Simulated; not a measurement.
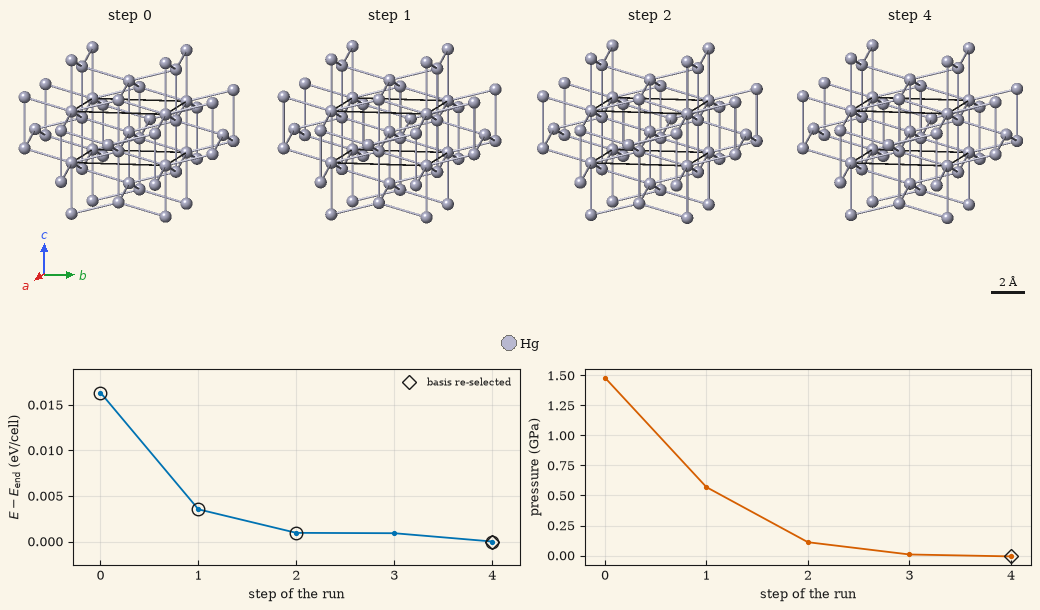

Frames of a relaxation of solid Hg (set up in I4_1/amd), marked on the history of the run. The picture is a ball-and-stick view of the conventional cell (2 times the calculation's cell), seen slightly off an axis. Lengths and directions refer to the drawn axes.

Method: DFT PBE, scalar-relativistic, plane waves, PAW.

Input
```yaml
crystal:
  lattice:
    - [-2.92975414, 2.92975414, 1.57255255]
    - [2.92975414, -2.92975414, 1.57255255]
    - [2.92975414, 2.92975414, -1.57255255]
  atoms:
    - { symbol: Hg, position: [0.75, 0.25, 0.5] }
    - { symbol: Hg, position: [0.0, 0.0, 0.0] }
basis:
  ecutwfc: 420
kpoints:
  mp_grid: { grid: [16, 16, 16] }
hamiltonian:
  xc: pbe
scf:
  occupations: { method: gaussian, width: 0.1 }
output:
  forces: true
  stress: true
  eigenvalues: true
  write_density: true
  write_potential: true
  elf: true
  volumetric_format: npy
relax:
  adjacent_minimum: "off"
  f_tol: 0.005
  max_steps: 80
  cell: { stress_tol: 0.05 }
```

Command:
```bash
dft run input.yaml --threads 1 --pin off --max-ram 2560MiB --backend cpu --events-out ev --progress --plain --runs-dir out
```

**What happens along the run?**

Over 3 accepted moves (4 points after the start) the energy falls by 16.3 meV per cell of the calculation. All forces vanish by symmetry, so only the cell relaxes. Pressure: 1.48 GPa at the start and −0.01 GPa at the end. The SCF was repeated once at an unchanged geometry on a basis and grid sized afresh for the cell, which shifted the energy by 0.9 meV per cell of the calculation at most. The atoms keep their places relative to the cell (all moves are under 0.005 Å). The volume changes by +7.2 %, with a = b 5.860 → 6.011 Å (+2.6 %), c 3.145 → 3.205 Å (+1.9 %). Among the contacts that change: Hg1–Hg2 3.033 → 3.110 Å, Hg1–Hg1 3.145 → 3.205 Å. The space group stays I4_1/amd (No. 141). The run took 100 s on 1 thread of Arm Neoverse V2 (shared host), peak memory 0.59 GiB. Energy changes below include the shifts from bases selected anew. From step 0 to 1: volume +3.9 %, energy −12.8 meV per cell of the calculation. From step 1 to 2: volume +2.5 %, energy −2.6 meV per cell of the calculation. From step 2 to 4: volume +0.6 %, energy −0.9 meV per cell of the calculation.

```csv
step,"E − E(0), meV/atom","pressure, GPa","volume, Å³/atom",note
0,0.00,1.48,26.996,
1,-6.41,0.57,28.060,
2,-7.70,0.11,28.767,
3,-7.72,0.01,28.950,
4,-8.17,-0.01,28.950,"same geometry, new basis"
```
